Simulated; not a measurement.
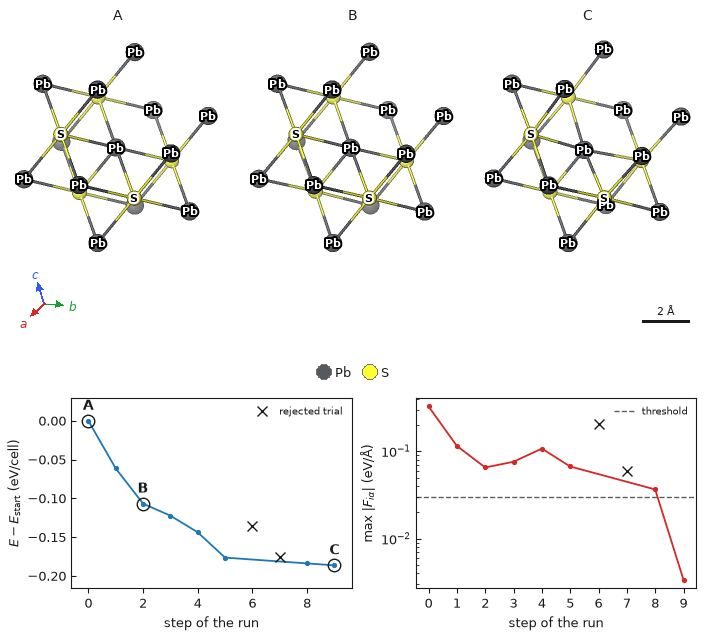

Frames of a relaxation of a defect cell of composition Pb27S26 (cell charge +2), marked on the history of the run. Style: ball-and-stick. Shown: the atoms within 5.0 Å of the atom that moves most (axes of the cell of the calculation (origin shifted)), from a free direction.

Computed with DFT, PBE, plane-wave PAW, default files, scalar-relativistic. (plane-wave cutoff 420 eV; k-point mesh 2 × 2 × 2; occupations fermi dirac; smearing width 0.01 eV; no spin polarisation; atoms relaxed in a fixed cell; force threshold 0.03 eV/Å; at most 40 steps)

Question: What happens along the run?

Answer: Over 7 accepted moves (9 points after the start) the energy falls by 0.186 eV per cell of the calculation. The largest force component goes from 0.33 to 0.0034 eV/Å. The line search rejected the trial steps at points 6, 7 of the run, counted from 0. The largest moves, 0.15 Å, are those of Pb atoms. Largest moves by element: Pb 0.15 Å, S 0.03 Å. The lattice vectors keep their values. Near-neighbour distances that change, for instance: Pb–S 2.966 → 2.777 Å, Pb–S 2.966 → 3.006 Å, Pb–S 2.966 → 2.938 Å, Pb–S 2.966 → 2.981 Å. Bond angles that change, for instance: S–Pb–S 180.0° → 173.6°, S–Pb–S 90.0° → 93.2°. Cost: 5.5 min on 4 threads of Arm Neoverse V1, with other jobs on the host, peak memory 6.6 GiB. From step 0 to 2: S atoms move most (0.08 Å), energy −0.107 eV per cell of the calculation. From step 2 to 9: Pb atoms move most (0.13 Å), energy −79.5 meV per cell of the calculation.

| step | E − E(0), meV/atom | largest force component, eV/Å | note |
| --- | --- | --- | --- |
| 0 | 0.00 | 0.3254 |  |
| 1 | -1.16 | 0.1150 |  |
| 2 | -2.01 | 0.0652 |  |
| 3 | -2.31 | 0.0758 |  |
| 4 | -2.71 | 0.1072 |  |
| 5 | -3.33 | 0.0669 |  |
| 6 | -2.56 | 0.2069 | rejected |
| 7 | -3.32 | 0.0596 | rejected |
| 8 | -3.47 | 0.0366 |  |
| 9 | -3.51 | 0.0034 |  |

Limits of the set-up: the cell is charged, on a uniform background, and energies carry no finite-size correction.
